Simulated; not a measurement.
The input:

```yaml
crystal:
  lattice:
    - [-2.01, 2.01, 2.01]
    - [2.01, -2.01, 2.01]
    - [2.01, 2.01, -2.01]
  atoms:
    - { symbol: Tb, position: [0.0, 0.0, 0.0], spin: 6.0 }
hamiltonian:
  xc: rpbe
  pseudopotentials: { kind: nc, accuracy: lanthanide_3plus }
  dispersion: d4
magnetization:
  spin_polarized: true
kpoints:
  mp_grid: { grid: [9, 9, 9] }
scf:
  occupations: { method: fermi_dirac, width: 0.05 }
  n_extra_bands: 6
output:
  forces: true
  stress: true
  eigenvalues: true
  dos: { projected: false, de: 0.05, nscf_kmesh: { grid: [14, 14, 14] } }
```

System: bcc Tb, space group Im-3m (No. 229), 1 atom in the primitive cell.

Computed with an electronic-structure code: RPBE with D4 dispersion, PseudoDojo 3+ lanthanides, collinear spin, ferromagnetic start, no spin-orbit coupling, 9×9×9 k mesh in the self-consistent step, 680 eV cutoff, Fermi-Dirac smearing of 0.05 eV.

What does the calculation give for the electronic structure?

It is a metal. The density of states at the Fermi level is about 2.1 per eV and cell (mean within 0.25 eV). At the Fermi level spin up gives about 1.3 and spin down about 0.78 states per eV, a polarisation (up − down)/(up + down) of about 0.2. The two spin channels differ: the cell has a net moment of 0.5 μB, with spin up in the majority.

The density of states comes from the program's own step for it, whose mesh and broadening can differ from those of the self-consistent step. The run ends ferromagnetic, with 0.49 μB a cell. The potentials were made for another functional. The 4f electrons are frozen in the core as for a trivalent ion, so they carry no moment and show no levels. Spin-orbit coupling is left out, which matters for Tb. The magnetic state is the one that this start led to; another may lie lower. This isn't the form of Tb at room conditions, which is hcp.

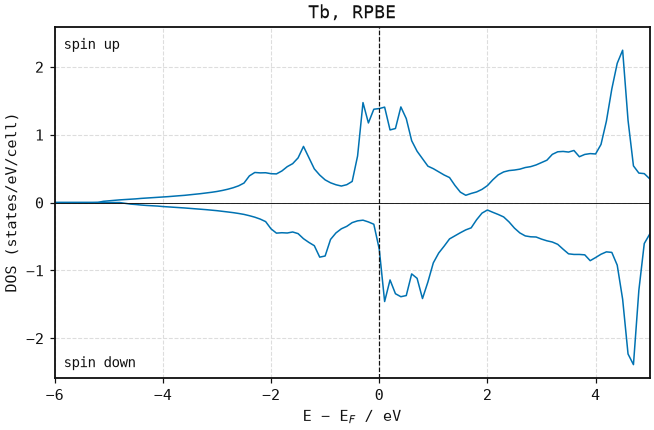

Density of states. Energies are counted from the Fermi level. Spin-down states are drawn negative.

Cost: the run behind this took 6.8 s of wall time on one thread of Intel Xeon at 2.6 GHz (Ice Lake), with a peak memory of 0.37 GiB. The command was `dft run input.yaml --threads 1 --pin off --max-ram 2560MiB --backend cpu --events-out ev --progress --plain --runs-dir out`. The host was shared with other jobs. The program was a development build.
